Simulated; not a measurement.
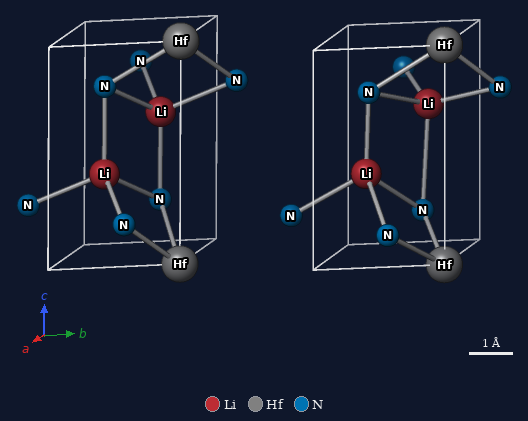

Two geometries of crystalline Li₂HfN₂ (set up in P1), drawn at one scale. One is the start of a relaxation, the other its converged end. The picture is a ball-and-stick view of the cell of the calculation, seen slightly off an axis.

Theory: DFT LDA, scalar-relativistic, plane waves, PAW. Set-up: plane-wave cutoff 420 eV; k-point mesh 12 × 12 × 4; occupations gaussian; smearing width 0.05 eV; no spin polarisation; cell and atoms relaxed; force threshold 0.01 eV/Å; at most 80 steps.

Which one is relaxed?

Answer. The left one is the relaxed one. Case: all atoms moved at random, sigma 0.1 Å for each component, cell strained at random, sigma 0.01; relaxed back. A Li atom moves most relative to the cell: 0.28 Å along [1 −1 −2]. By element the largest moves are Li 0.28 Å, N 0.25 Å, Hf 0.18 Å. The drawn cell changes as follows: a 3.178 → 3.199 Å (+0.7 %), b 3.184 → 3.199 Å (+0.5 %), c 5.250 → 5.335 Å (+1.6 %), α 90.4° → 90.0°, β 90.1° → 90.0°, γ 119.2° → 120.0°; the volume changes by +1.9 %. Among the contacts that change: Li–N 2.511 → 2.097 Å, Hf–N 1.854 → 2.198 Å, Hf–Li 2.476 → 2.756 Å, Li–Li 2.492 → 2.226 Å. Among the angles between lasting bonds that change: N–Li–N 121.4° → 103.6°, Hf–N–Hf 105.8° → 93.4°, N–Li–N 94.2° → 103.6°. The space group (tolerance 0.01 Å) goes from P1 (No. 1) to P-3m1 (No. 164). After 7 accepted moves (9 points after the start) the energy has fallen by 228 meV per atom. Largest force component: 3.9 eV/Å at the start, 0.00076 eV/Å at the end. The pressure goes from 21.03 to 0.00 GPa. The SCF was repeated twice at an unchanged geometry on a basis and grid sized afresh for the cell, which shifted the energy by 0.7 meV per atom at most. The run took 6.6 min on 1 thread of Arm Neoverse V1, with other jobs on the host, peak memory 0.61 GiB.
